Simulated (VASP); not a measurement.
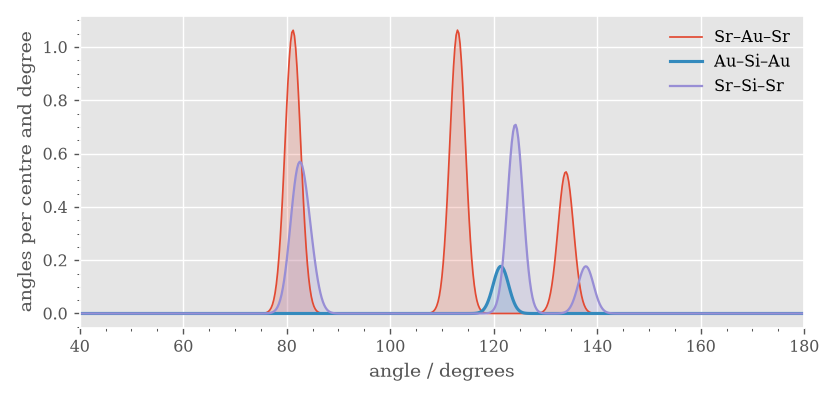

Bond-angle distributions computed from the structure of SrSi3Au; each angle is a Gaussian of σ = 1.5°. Bonds counted: Au–Sr up to 3.81 Å, Au–Si up to 3.01 Å, Si–Sr up to 3.73 Å. Structure used: coordinates from a relaxation with VASP Kohn-Sham DFT of a periodic cell, revPBE, VASP PAW PBE potentials, recommended (VASP).

Where do the angles cluster?

Answer. Sr–Au–Sr: 81° (4 per centre); 113° (4 per centre); 134° (2 per centre)
Au–Si–Au: 121° (0.67 per centre)
Sr–Si–Sr: 81–84° (2.67 per centre); 124° (2.67 per centre); 138° (0.67 per centre)

The structure has space group I4mm (No. 107); other forms of this composition would give other results.

The revPBE cell relaxation behind this (5 atoms in its input) took 21 min on one MPI rank of Intel Xeon Platinum 8259CL (Skylake/Cascade Lake). Command: `mpirun -np 1 vasp_std > vasp.out`. The host was shared with other jobs.
